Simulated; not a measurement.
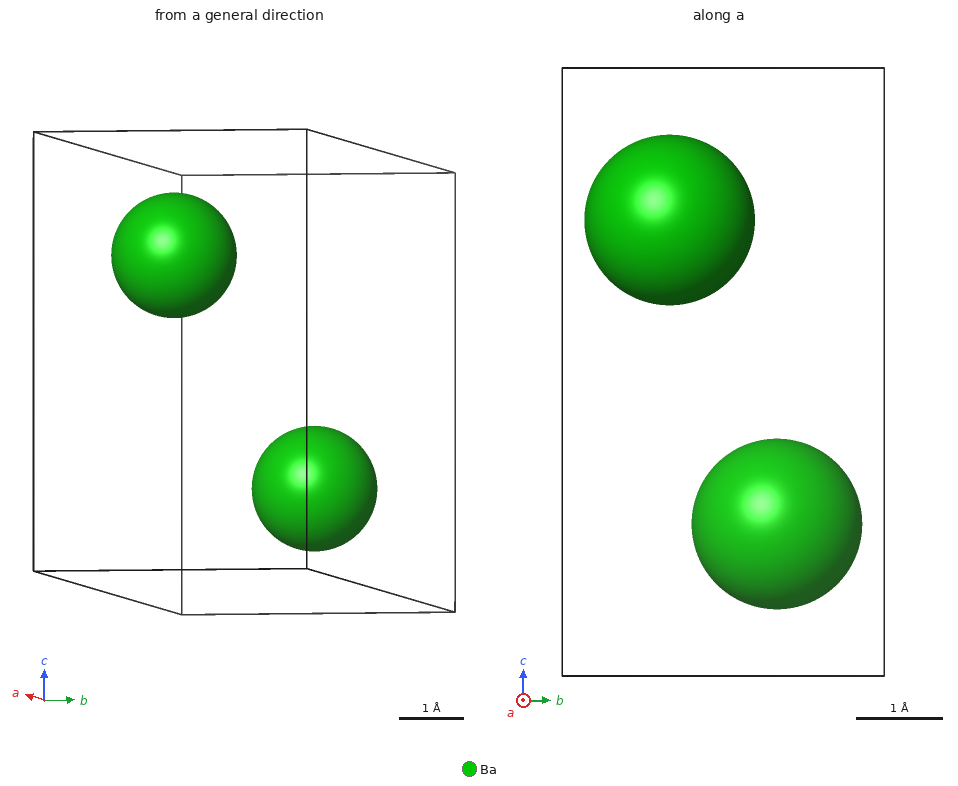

Drawn in the spheres-only manner and seen from a general direction and along the a axis. One conventional unit cell is framed, with atoms on its boundary repeated.

The cell is given by a = 4.33 Å, b = 4.33 Å, c = 7.09 Å, α = 90.00°, β = 90.00°, γ = 120.00°.

> Give the number of atoms in the outlined cell.

2 (barium), counting shared atoms by their share.

> Space group?

P6_3/mmc (No. 194), with Ba on 2c.

> Give the prototype.

Hexagonal close-packed (Mg type).

The starting point was a structure as deposited in the Crystallography Open Database, with elements exchanged, so it need not be a known form of the compound. Relaxation method: unnamed code, DFT PBEsol, scalar-relativistic, plane waves, PAW.

Time and hardware: the PBEsol cell relaxation behind this (2 atoms in its input) took 47 s on one thread of Arm Neoverse V1, with a peak memory of 0.42 GiB. The host was shared with other jobs. The program was a development build.
